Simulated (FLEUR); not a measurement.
# A series of single points on MnPd

System: MnPd (P4/mmm, 2 atoms in the cell).
Method: Kohn-Sham DFT of a periodic cell, PBE, all-electron, spin-polarised (FLEUR MaX-R8.1 (later development tree)).

The 7 runs differ only in the geometry, by an even scaling of the cell at fixed fractional positions. The structure derives from an entry of the Crystallography Open Database.

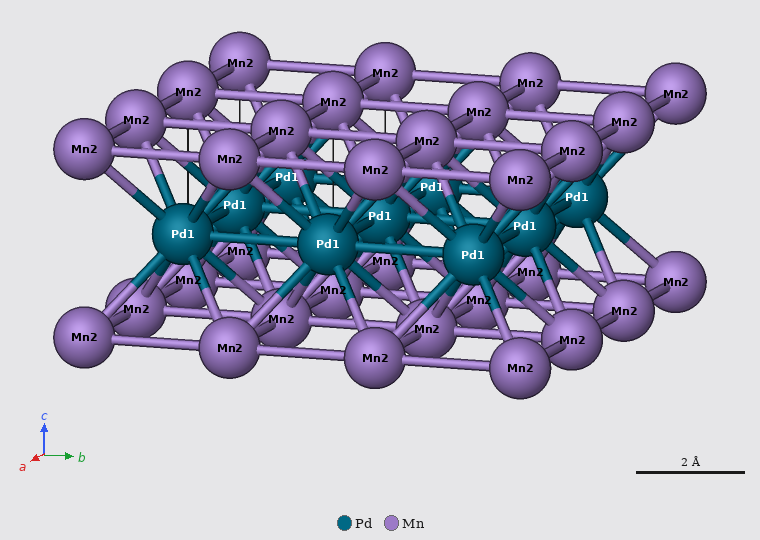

Figure 1. The structure of run 4 (ball-and-stick view of the cell of the calculation, repeated 3 × 3 × 1, seen slightly off an axis; atoms are numbered from 1 in the order of the input).

### Input of run 4
```
<?xml version="1.0" encoding="UTF-8" standalone="no"?>
<fleurInput fleurInputVersion="0.39">
   <comment>
      MnPd                                                                                                
   </comment>
   <calculationSetup>
      <cutoffs Kmax="4.64" Gmax="14.4" GmaxXC="14.4" numbands="0"/>
      <scfLoop itmax="60" minDistance="0.00001" maxIterBroyd="15" imix="Anderson" alpha="0.05" precondParam="0.0" spinf="2.0" sdNocoIR="T"/>
      <coreElectrons ctail="T" frcor="F" kcrel="0" coretail_lmax="0"/>
      <xcFunctional name="pbe" relativisticCorrections="F"/>
      <magnetism jspins="2"/>
      <soc l_soc="F" theta="0.0" phi="0.0" spav="F"/>
      <expertModes spex="0" secvar="F"/>
      <geometryOptimization l_f="T" forcealpha="1.0" forcemix="BFGS" epsdisp="0.0005" epsforce="0.0002"/>
      <ldaU l_linMix="F" mixParam="0.05" spinf="1.0"/>
   </calculationSetup>
   <cell>
      <bzIntegration valenceElectrons="33.0" mode="hist" fermiSmearingEnergy="0.00183747">
         <kPointListSelection listName="default-1"/>
         <!-- k-points included here -->
         <xi:include xmlns:xi="http://www.w3.org/2001/XInclude" href="kpts.xml"> </xi:include>
      </bzIntegration>
      <!-- symmetry operations included here -->
      <xi:include xmlns:xi="http://www.w3.org/2001/XInclude" href="sym.xml"> </xi:include>
      <bulkLattice scale="1.0">
         <bravaisMatrix>
            <row-1>    5.4367420604741996     0.0000000000000000     0.0000000000000000</row-1>
            <row-2>    0.0000000000000000     5.4367420604741996     0.0000000000000000</row-2>
            <row-3>    0.0000000000000000     0.0000000000000000     6.7746681566909999</row-3>
         </bravaisMatrix>
      </bulkLattice>
   </cell>
   <atomSpecies>
      <species name="Palladium (Pd)" element="Pd" atomicNumber="46">
         <mtSphere radius="2.49" gridPoints="849" logIncrement="0.015"/>
         <atomicCutoffs lmax="10" lnonsphr="8"/>
         <electronConfig flipSpins="F">
            <coreConfig>(1s1/2) (2s1/2) (2p1/2) (2p3/2) (3s1/2) (3p1/2) (3p3/2) (3d3/2) (3d5/2)</coreConfig>
            <valenceConfig>(4s1/2) (4p1/2) (4p3/2) (5s1/2) (4d3/2) (4d5/2)</valenceConfig>
            <stateOccupation state="(5s1/2)" spinUp="0.500000" spinDown="0.500000"/>
            <stateOccupation state="(4d3/2)" spinUp="1.800000" spinDown="1.800000"/>
            <stateOccupation state="(4d5/2)" spinUp="2.700000" spinDown="2.700000"/>
         </electronConfig>
         <energyParameters s="5" p="5" d="4" f="4"/>
         <lo type="SCLO" l="0" n="4" eDeriv="0"/>
         <lo type="SCLO" l="1" n="4" eDeriv="0"/>
         <lo type="SCLO" l="1" n="4" eDeriv="1"/>
         <lo type="SCLO" l="2" n="4" eDeriv="2"/>
         <lo type="SCLO" l="3" n="4" eDeriv="2"/>
      </species>
      <species name="Manganese 4.000" element="Mn" atomicNumber="25">
         <mtSphere radius="2.11" gridPoints="721" logIncrement="0.017"/>
         <atomicCutoffs lmax="9" lnonsphr="7"/>
         <electronConfig flipSpins="F">
            <coreConfig>(1s1/2) (2s1/2) (2p1/2) (2p3/2)</coreConfig>
            <valenceConfig>(3s1/2) (3p1/2) (3p3/2) (4s1/2) (3d3/2) (3d5/2)</valenceConfig>
            <stateOccupation state="(3d3/2)" spinUp="1.5" spinDown="0.5"/>
            <stateOccupation state="(3d5/2)" spinUp="3.0" spinDown="0.0"/>
         </electronConfig>
         <energyParameters s="4" p="4" d="3" f="4"/>
         <lo type="SCLO" l="0" n="3" eDeriv="0"/>
         <lo type="SCLO" l="1" n="3" eDeriv="0"/>
         <lo type="SCLO" l="1" n="3" eDeriv="1"/>
         <lo type="SCLO" l="2" n="3" eDeriv="2"/>
         <lo type="SCLO" l="3" n="4" eDeriv="2"/>
      </species>
   </atomSpecies>
   <atomGroups>
      <atomGroup species="Palladium (Pd)">
         <relPos label="                   1">1.000/2.000 1.000/2.000 1.000/2.000</relPos>
         <force calculate="T" relaxXYZ="TTT"/>
      </atomGroup>
      <atomGroup species="Manganese 4.000">
         <relPos label="                   2">.0000000000 .0000000000 .0000000000</relPos>
         <force calculate="T" relaxXYZ="TTT"/>
      </atomGroup>
   </atomGroups>
   <output dos="F" band="F" slice="F">
      <checks vchk="F" cdinf="F"/>
      <bandDOS minEnergy="-.5*Htr" maxEnergy="0.5*Htr" sigma="0.015" storeEVData="T"/>
      <vacuumDOS vacdos="F" integ="F" star="F" nstars="0" locx1="0.0" locy1="0.0" locx2="0.0" locy2="0.0" nstm="0" tworkf="0.0"/>
      <unfoldingBand unfoldBand="F" supercellX="1" supercellY="1" supercellZ="1"/>
      <plotting iplot="0" polar="F">
         <plot TwoD="T" vec1="  1.0  0.0  0.0" vec2="  0.0  1.0  0.0" vec3="  0.0  0.0  1.0" zero="  0.0  0.0  0.0" file="plot"/>
      </plotting>
      <chargeDensitySlicing numkpt="0" minEigenval="0.0" maxEigenval="0.0" nnne="0" pallst="F"/>
      <specialOutput eonly="F"/>
      <moessbauerParams electricFieldGradient="T" isomerShift="T" coreHyperfine="T" valenceHyperfine="T"/>
      <magneticCircularDichroism mcd="F" energyLo="-10.0" energyUp="0.0"/>
   </output>
  <!-- We include the file relax.xml here to enable relaxations (see documentation) -->
  <xi:include xmlns:xi="http://www.w3.org/2001/XInclude" href="relax.xml"> <xi:fallback/> </xi:include>
</fleurInput>
```

Command:
```bash
inpgen -f crystal.txt -profile fastHighL; fleur_MPI
```

Lattice vectors (Å) and fractional positions of run 4:
```
   2.877000    0.000000    0.000000
   0.000000    2.877000    0.000000
   0.000000    0.000000    3.585000
Pd  0.500000  0.500000  0.500000
Mn  0.000000  0.000000  0.000000
```

Run 2 has the same physical settings and fractional positions; its lattice vectors (Å) are:
```
   2.838117    0.000000    0.000000
   0.000000    2.838117    0.000000
   0.000000    0.000000    3.536548
```

### Results, with one run withheld

| run | volume per atom (Å³) | free energy per atom, from the lowest run given (meV) |
| --- | --- | --- |
| 1 | 13.947 | 47.65 |
| 2 | 14.243 | ? |
| 3 | 14.540 | 11.55 |
| 4 | 14.837 | 3.03 |
| 5 | 15.133 | 0.00 |
| 6 | 15.430 | 1.90 |
| 7 | 15.727 | 8.19 |

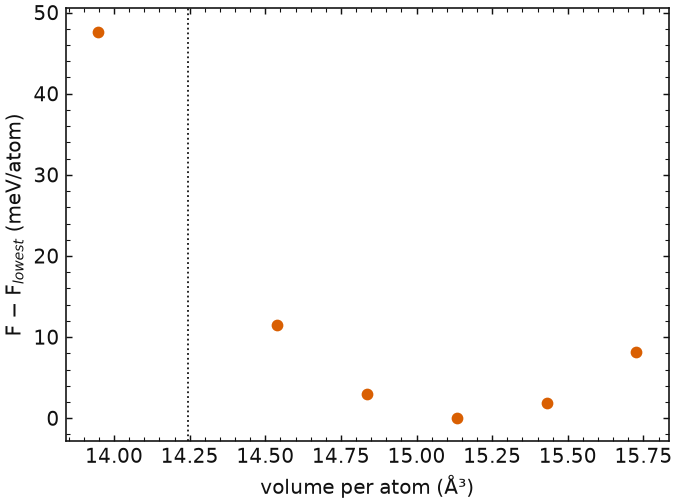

Figure 2. Free energy per atom of the runs given; the dotted line marks run 2.

What should run 2 give?

A cubic polynomial in V^(−2/3) (the Birch–Murnaghan form), fitted to the 6 runs given, misses them by at most 0.01 meV per atom. With x = V^(−2/3) − 0.16503 Å⁻², it reads F = 1.7108 + 1930.5 x + 5.4102e+05 x² + 1.0073e+06 x³ (meV per atom). At run 2 it gives 26.21 meV per atom, and the run itself gives 26.17. The fit has its minimum at 15.163 Å³ per atom, where V d²F/dV² gives 134 GPa. Cell shape and fractional positions are held, so this is the stiffness under even scaling; the relaxed bulk modulus wasn't computed.

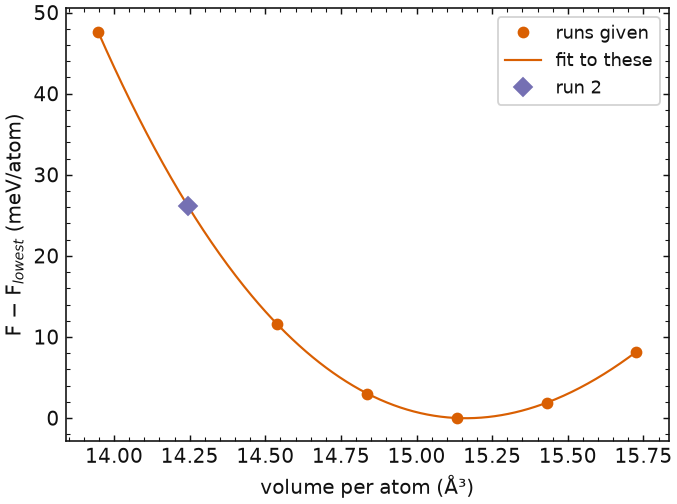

Figure 3. The fit and the withheld run.

### Output (run 2)
```
Welcome to FLEUR        (www.flapw.de)
      MaX-Release 8.1          (www.max-centre.eu)

 ========== k-point set info ==========
 Selected k-point list: default-1
 k-point list type: mesh
 9 x 9 x 8
 Number of k points: 75

 ------------Calculation Setup---------------------------
 Number of MPI-tasks      :            1
 Number of PE/node        :            1
 Number of OMP-threads    :            1
 Most efficient MPI parallelization for:
           1           3           5          15          25          75
 Additional eigenvalue parallelization possible
 Number of basis functions:          408
 Approximate size of matrices (H+S) per k-point:         0.002 GB
 --------------------------------------------------------

 Iteration:     1   Distance:      20.88973225 me/bohr^3

 Iteration:     2   Distance:      12.15065821 me/bohr^3

 Iteration:     3   Distance:       6.58850017 me/bohr^3

 Iteration:     4   Distance:       5.30784884 me/bohr^3

 Iteration:     5   Distance:       4.34460374 me/bohr^3

 Iteration:     6   Distance:       3.75014762 me/bohr^3

 Iteration:     7   Distance:       0.76209599 me/bohr^3

 Iteration:     8   Distance:       0.74123752 me/bohr^3

 Iteration:     9   Distance:       0.24458125 me/bohr^3

 Iteration:    10   Distance:       0.21667047 me/bohr^3

 Iteration:    11   Distance:       0.02191249 me/bohr^3

 Iteration:    12   Distance:       0.02038265 me/bohr^3

 Iteration:    13   Distance:       0.00542387 me/bohr^3

 Iteration:    14   Distance:       0.00218758 me/bohr^3

 Iteration:    15   Distance:       0.00155077 me/bohr^3

 Iteration:    16   Distance:       0.00148897 me/bohr^3

 Iteration:    17   Distance:       0.00065658 me/bohr^3

 Iteration:    18   Distance:       0.00015440 me/bohr^3

 Iteration:    19   Distance:       0.00005740 me/bohr^3

 Iteration:    20   Distance:       0.00003107 me/bohr^3

 Iteration:    21   Distance:       0.00002496 me/bohr^3

 Iteration:    22   Distance:       0.00000601 me/bohr^3

 ********************************************************************
 Run finished successfully
 Stop message:
   all done
 ********************************************************************
```

Wall time of the runs with 2 atoms in the input: PBE equation of state (6 runs), 2.6 to 3.4 min each; PBE single point, 6.2 min. They ran on one thread of Arm Neoverse V1. The times give a sense of scale, and aren't a controlled comparison. The hosts were shared with other jobs.
